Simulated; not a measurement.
AlGaN2 (8 atoms in the cell), run with an electronic-structure code.

```
crystal:
  lattice:
    - [-3.1408770487, 0.0, 0.0]
    - [0.0, -3.1408770487, 0.0]
    - [-1.3088034662, 1.3088034662, 8.84767588]
  atoms:
    - { symbol: Al, position: [0.160201985, 0.839798015, 0.81545] }
    - { symbol: Al, position: [0.368551985, 0.631448015, 0.31545] }
    - { symbol: Ga, position: [-0.235623015, 0.235623015, 0.56545] }
    - { symbol: Ga, position: [-0.027273015, 0.027273015, 0.06545] }
    - { symbol: "N", position: [0.1105595118, 0.3894404882, 0.934582405] }
    - { symbol: "N", position: [0.3189095118, 0.1810904882, 0.434582405] }
    - { symbol: "N", position: [-0.2901555418, 0.7901555418, 0.696317595] }
    - { symbol: "N", position: [-0.0818055418, 0.5818055418, 0.196317595] }
basis:
  ecutwfc: 420
kpoints:
  mp_grid: { grid: [7, 7, 3] }
hamiltonian:
  xc: lda
scf:
  occupations: { method: fixed }
  max_iter: 75
output:
  forces: true
  eigenvalues: true
  stress: true
```

Command:
```bash
dft run input.yaml --threads 2 --pin off --max-ram 5120MiB --backend cpu --events-out ev --progress --plain --runs-dir out
```

What does the convergence history look like?

The run converged; it took 8 iterations. The residual falls at every step. From the first spectrum the program read the system as an insulator and chose the Resta preconditioner. The input holds an odd setting (fixed occupations whatever the gap), but it does no harm here: the energy lies within 1 meV per atom of a run with usual settings.

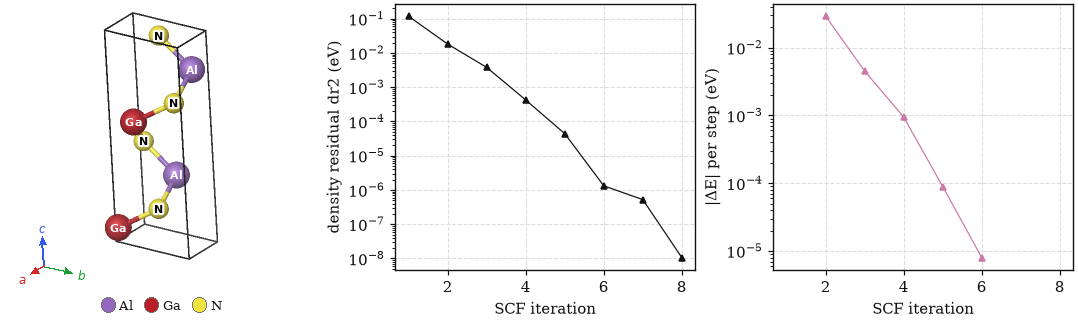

Beside the plot: the structure.

SCF iterations of a calculation: density residual dr2, step-to-step change of the Harris–Foulkes energy. Energy differences below 3 × 10⁻⁶ eV aren't drawn. The starting density is a sum of atomic densities corrected by a trained network.

Run times: of two timed runs behind this (inputs of 8 atoms), the shorter needed 5.5 s of wall time and the longer 5.6 s, on 2 threads of Intel Xeon 6975P-C (Granite Rapids). Among them: LDA single point, 5.5 s. The hosts were shared, and the program was a development build.
